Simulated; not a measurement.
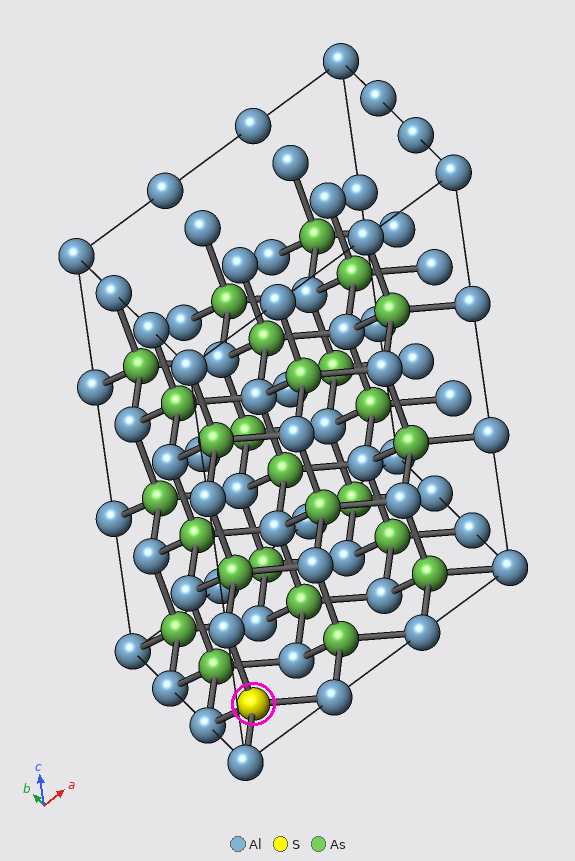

Drawn in the ball-and-stick manner and seen slightly off an axis. One simulation cell is outlined, and atoms on its boundary appear in each equivalent place.

The box has a = 12.01 Å, b = 12.01 Å, c = 12.01 Å, α = 60.00°, β = 60.00°, γ = 60.00°.

Bonds are drawn for Al–As up to 3.08 Å, Al–S up to 2.94 Å (cut-off distances).

The composition is Al$_{27}$As$_{26}$S.

**Lattice type?**

Face-centred cubic.

**What sits at the ringed site, and what is around it?**

It is the only sulfur atom in the cell, bonded to four Al in a tetrahedral arrangement at about 2.5 Å.

**What does the coordination shell of As look like?**

Each As has four Al in a tetrahedral arrangement at about 2.4 Å.

**What extended units do the bonds make?**

The bonds build a three-dimensional framework.

The structure comes from a structure as deposited in the Crystallography Open Database, repeated into a supercell with a point defect put in. The atoms were relaxed in a fixed cell with DFT, PBE, plane-wave PAW, scalar-relativistic, frozen cores.

Run time: the run behind this (54 atoms in its input) needed 46 s of wall time on 4 threads of AMD EPYC 9R45 (Zen 5), with a peak memory of 6.9 GiB. Launch command: `dft run input.yaml --threads 4 --pin off --max-ram 8192MiB --backend cpu --events-out ev --progress --plain --runs-dir out`. The host was shared, and the program was a development build.
